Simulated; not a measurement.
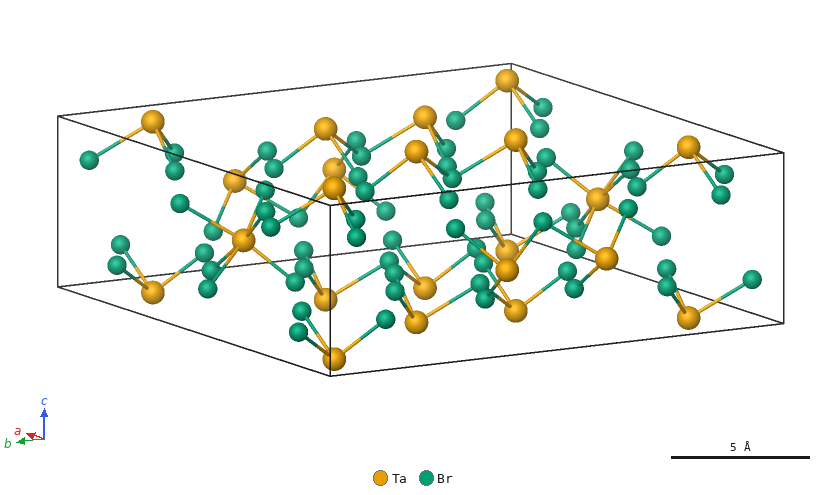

The figure gives a ball-and-stick picture of the atoms, viewed from a general direction. The conventional unit cell is drawn as a box.

Cell constants: a = 19.97 Å, b = 19.06 Å, c = 6.36 Å, α = 90.00°, β = 90.75°, γ = 90.00°.

The composition is TaBr₅.

What lattice type does the structure have?

Base-centred monoclinic.

What is the coordination of Ta?

Six Br in a distorted octahedral arrangement at about 2.4 to 2.7 Å.

What is the topology of the bonding, in broad terms?

The bonds build separate Ta2Br10 groups.

The structure comes from a structure listed in the Materials Project. Earlier steps of the study may have refined or changed the cell and positions. It went into a calculation with the program.

Time and hardware: the PBE single point behind this (36 atoms in its input) needed 43 s on 4 threads of Arm Neoverse V2, with a peak memory of 4.6 GiB. The host was shared with other jobs. The program was a development build.
